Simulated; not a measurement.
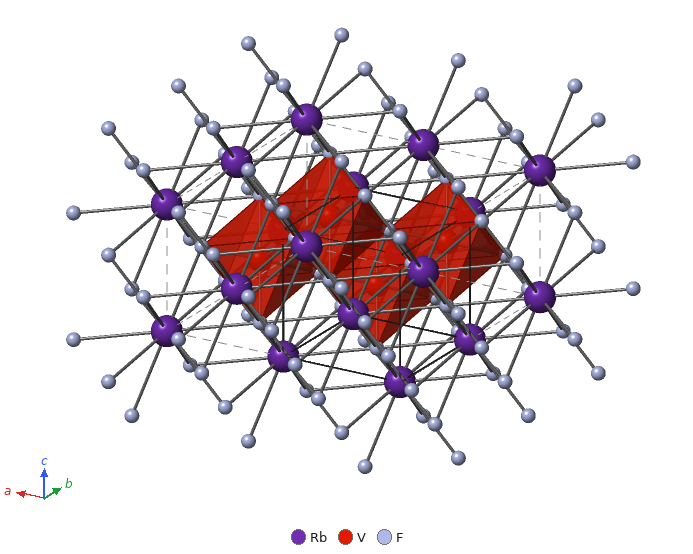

The figure gives a polyhedral picture of the atoms, viewed from a general direction. The solid frame is a single conventional unit cell within a 2×2×1 block. Some atoms of the next cells are drawn as well. Cell: a = 4.354 Å, b = 4.354 Å, c = 4.354 Å, α = 90.00°, β = 90.00°, γ = 90.00°.

What can be read from this drawing?

Its composition is RbVF3. The symmetry is that of Pm-3m (No. 221), on a primitive cubic lattice. This arrangement goes by the name cubic perovskite. The cell has 5 atoms, namely 1 Rb, 1 V, 3 F. The polyhedra are VF6 octahedra; they share corners. Rb bonds to twelve F in a cuboctahedral arrangement at about 3.1 Å. V bonds to six F in an octahedral arrangement at about 2.2 Å. Around each F lie four Rb and two V in a distorted octahedral arrangement (about 3.1 Å to Rb, 2.2 Å to V). The bonds build a three-dimensional framework.

Its origin is a structure based on an entry of the Crystallography Open Database. The cell was then strained or its atoms displaced on purpose. A calculation with the program used it as input.

Time and hardware: the PBE+U single point behind this (5 atoms in its input) took 13 s of wall time on one thread of Intel Xeon at 2.6 GHz (Ice Lake), with a peak memory of 0.71 GiB. The host was shared with other jobs. The program was a development build.
